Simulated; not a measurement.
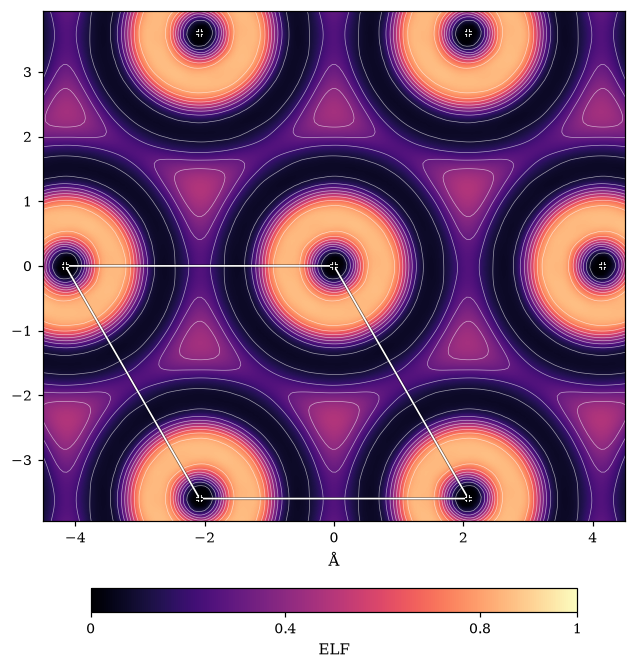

The ELF on a plane through atoms (crosses mark nuclei in the plane).

All numbers below come from DFT PBE, scalar-relativistic, plane waves, PAW.

Candidates:
A. CaC2, a = 3.89 Å, b = 3.89 Å, c = 6.39 Å, α = 90.00°, β = 90.00°, γ = 90.00°. Space group I4/mmm; a cell that goes back to a database of computed crystals (as listed there, or changed since), not necessarily the ambient phase.
B. Sr, a = 4.15 Å, b = 4.15 Å, c = 13.61 Å, α = 90.00°, β = 90.00°, γ = 120.00°. Space group P6₃/mmc; a cell that goes back to a database of computed crystals (as listed there, or changed since), not necessarily the ambient phase.
C. Si8C8O (cell charge −1, with a compensating background) (cell with a defect), a = 5.07 Å, b = 6.18 Å, c = 6.18 Å, α = 120.00°, β = 90.00°, γ = 90.00°. Spin-polarised.

> Which system is this?

Candidate B: Sr on the (001) plane of the conventional cell, which holds Sr. Sr–Sr (4.15 Å): the ELF is about 0.25 at the midpoint: no shared electron pair shows on this line.

Timing: 3 timed runs behind this (inputs of 3 to 17 atoms) took 23 to 61 s of wall time each, on 1 to 4 threads of Arm Neoverse V1. Of these: PBE cell relaxation (3 atoms), 23 s on one thread; PBE relaxation (17 atoms), 46 s on 4 threads. Each time covers all that its run computed. The hosts were shared, and the program was a development build.
